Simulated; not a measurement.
**Al₃Cu: density, localisation and related maps**

The calculation's input:

```
crystal:
  lattice:
    - [-2.7796830107, 0.0, 0.0]
    - [0.0, -2.7796830107, 0.0]
    - [-1.1118732043, 0.0, 15.2059142465]
  atoms:
    - { symbol: Al, position: [-0.02794, 1.0, 0.06985] }
    - { symbol: Al, position: [-0.22794, 1.0, 0.56985] }
    - { symbol: Al, position: [0.1279223158, 0.5, 0.9301942105] }
    - { symbol: Al, position: [0.3279223158, 0.5, 0.4301942105] }
    - { symbol: Al, position: [0.4161976842, 0.5, 0.2095057895] }
    - { symbol: Al, position: [0.2161976842, 0.5, 0.7095057895] }
    - { symbol: Cu, position: [-0.32794, 0.0, 0.81985] }
    - { symbol: Cu, position: [-0.12794, 0.0, 0.31985] }
basis:
  ecutwfc: 420
kpoints:
  mp_grid: { grid: [17, 17, 3] }
hamiltonian:
  xc: pbesol
scf:
  occupations: { method: gaussian, width: 0.15 }
output:
  forces: true
  stress: true
  eigenvalues: true
  write_density: true
  write_potential: true
  elf: true
  volumetric_format: npy
```

Command:

```sh
dft run input.yaml --threads 2 --pin off --max-ram 5120MiB --backend cpu --events-out ev --progress --plain --runs-dir out
```

Below, planes, directions and counts refer to the conventional cell (a = 2.78 Å, b = 2.78 Å, c = 15.25 Å, α = 90.00°, β = 94.18°, γ = 90.00°).

Space group Pm; a cell that goes back to a database of computed crystals (as listed there, or changed since), not necessarily the ambient phase; not relaxed (largest force 1.2 eV/Å); computed without spin polarisation.

The calculation used an electronic-structure code, DFT PBEsol, scalar-relativistic, plane waves, PAW.

Core electrons are frozen (PAW), and the valence fields are smoothed inside the atomic spheres.

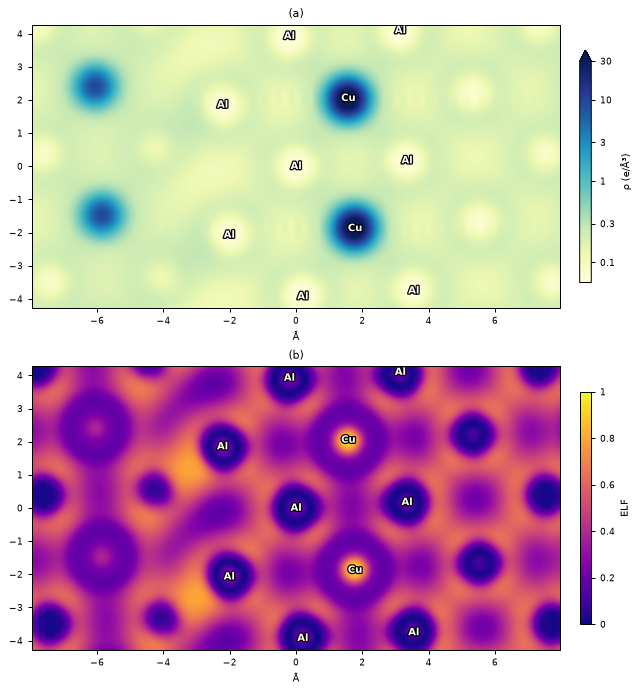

Figure 1. (a) valence pseudo-density; (b) ELF on the (110) plane of the conventional cell.

Q: What do the fields say about this system?

A: The section cuts through Al and Cu sites. Atoms just off the plane (Al, 0.3 Å away and Cu, 0.5 Å away) can leave unmarked features too. Al–Cu (2.58 Å): the density is about 0.27 e/Å³ at the midpoint; the ELF is about 0.45 at the midpoint. Al–Al (2.89 Å): the density is about 0.2 e/Å³ at the midpoint; the ELF peaks at about 0.60 between the atoms. Between the atoms the lowest density in this plane is 0.1 e/Å³. The features right at Cu lie inside the PAW spheres, where the map follows smoothed inner orbitals and isn't to be read closely.

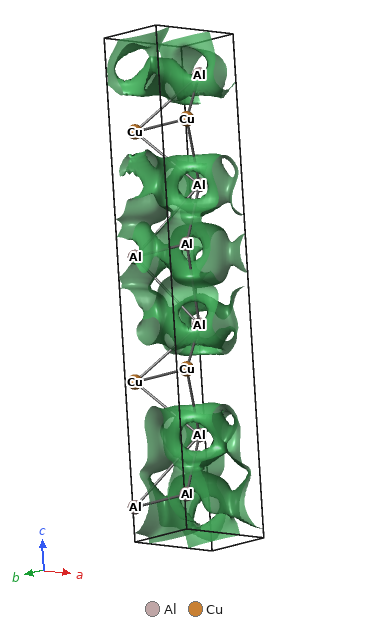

Figure 2. Isosurface of the electron localisation function at 0.55 (green), seen at an oblique angle. Core shells and regions of very low density are left out. Sticks mark near contacts.

Q: Where are the electrons localised?

A: The ELF exceeds this value in sheets that run through the cell in two directions, counted in one cell of 8 atoms. Any copies at cell faces, edges or corners count once.


Al–Al (2.55 Å): the ELF peaks at about 0.80 between the atoms.

Q: Does the calculation give a band gap?

A: It is metallic or semimetallic at this level of theory: no gap opens.

Timing: the PBEsol single point behind this (8 atoms in its input) took 65 s on 2 threads of Arm Neoverse V2, with a peak memory of 0.88 GiB. The host was shared, and the program was a development build.
